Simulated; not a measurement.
Cell and atoms:

```
CELL_PARAMETERS angstrom
4.85866 0.00000 0.00000
0.00000 4.85866 0.00000
0.00000 0.00000 3.18839
ATOMIC_POSITIONS crystal
Ni 0.00000 0.00000 0.00000
Ni 0.50000 0.50000 0.50000
F 0.30510 0.30510 0.00000
F 0.19490 0.80510 0.50000
F 0.69490 0.69490 0.00000
F 0.80510 0.19490 0.50000
```

Before looking at a picture, describe the arrangement of atoms.

Answer. The stoichiometry is NiF₂. It belongs to space group P4_2/mnm (No. 136) and has a primitive tetragonal lattice. The arrangement is known as rutile. Cell content: 2 Ni, 4 F, that is 2 formula units. Around each Ni lie six F in a distorted octahedral arrangement at 2.08 to 2.10 Å. Each F is bonded to three Ni at 2.08 to 2.10 Å. The bonds build a three-dimensional framework.

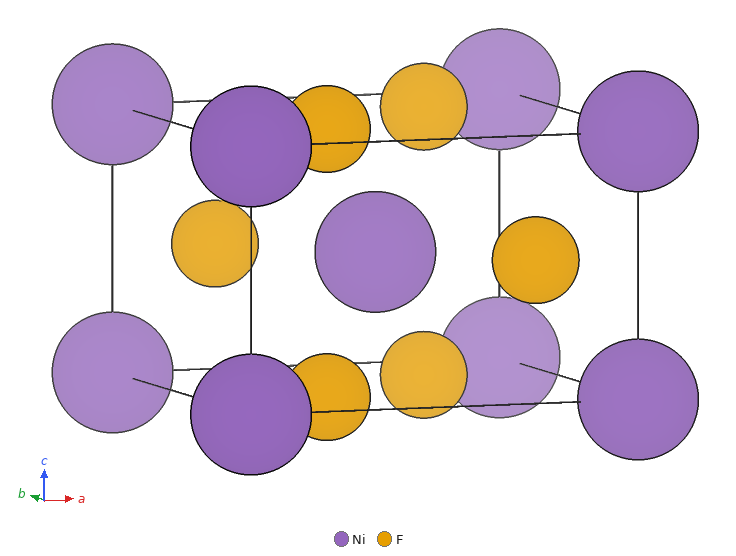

View slightly off an axis, drawn as a spheres-only model. The conventional unit cell is drawn as a box. Colours: nickel purple, fluorine orange.

Its origin is a structure listed in the Materials Project. The cell was then strained or its atoms displaced on purpose. It was set up as input for a calculation with the program.

The PBE+U fixed-volume relaxation behind this (6 atoms in its input) was stopped at its time limit after 3.1 min of wall time on one thread (processor not recorded). The program was a development build.
